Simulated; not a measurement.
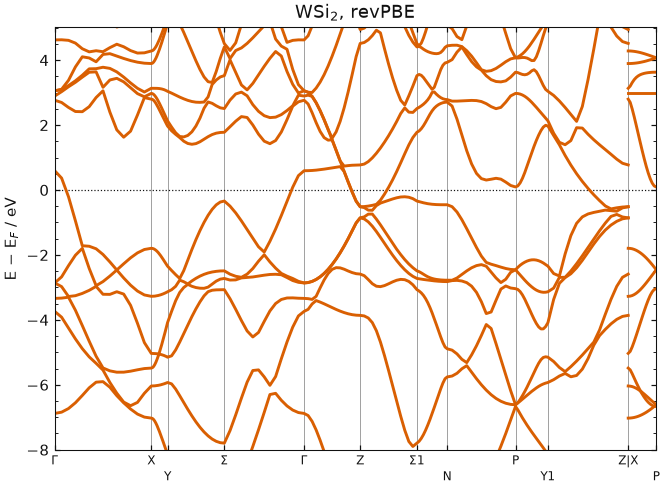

Band structure. Energies are counted from the Fermi level.

Q: What lattice type does the k path imply?

A: A body-centred tetragonal lattice: the path Γ–X–Y–Σ–Γ–Z–Σ1–N–P–Y1–Z|X–P runs through the special points of its Brillouin zone.

System: WSi2, space group I4/mmm, 3 atoms in the primitive cell.

```cif
data_structure
_symmetry_space_group_name_H-M 'I4/mmm'
_symmetry_Int_Tables_number 139
_cell_length_a 3.2138
_cell_length_b 3.2138
_cell_length_c 7.8299
_cell_angle_alpha 90.000
_cell_angle_beta 90.000
_cell_angle_gamma 90.000
_cell_volume 80.87
loop_
_atom_site_label
_atom_site_type_symbol
_atom_site_symmetry_multiplicity
_atom_site_Wyckoff_symbol
_atom_site_fract_x
_atom_site_fract_y
_atom_site_fract_z
_atom_site_occupancy
W1 W 2 a 0.00000 0.00000 0.00000 1
Si1 Si 4 e 0.50000 0.50000 0.16530 1
```

Computed with an electronic-structure code: revPBE, built-in PAW, no spin polarisation, no spin-orbit coupling, 12×12×12 k mesh, 420 eV cutoff, Fermi-Dirac smearing of 0.05 eV.

Q: Metal, semiconductor or insulator?

A: A metal: 2 bands cross the Fermi level along this path.

Q: Which levels at Y1 lie nearest to the Fermi level?

A: At Y1 the nearest levels lie 2.35 eV below and 1.97 eV above the Fermi level.

Spin-orbit coupling is left out, which matters for W. The PAW data sets were made with another functional. The cell is at 5 GPa in this functional. In reduced coordinates of the cell that was run, X is (0, 0, 0.5), Y is (−0.084, 0.084, 0.5), Σ is (−0.292, 0.292, 0.292), Z is (0.5, 0.5, −0.5), Σ1 is (0.292, 0.708, −0.292), N is (0, 0.5, 0), P is (0.25, 0.25, 0.25) and Y1 is (0.5, 0.5, −0.084).

The revPBE band structure behind this (3 atoms in its input) took 3.8 s of wall time on 2 threads of Intel Xeon Platinum 8488C (Sapphire Rapids), with a peak memory of 0.47 GiB. Command: `dft run input.yaml --threads 2 --pin off --max-ram 5632MiB --backend cpu --events-out ev --progress --plain --runs-dir out`. The host was shared with other jobs. The program was a development build.
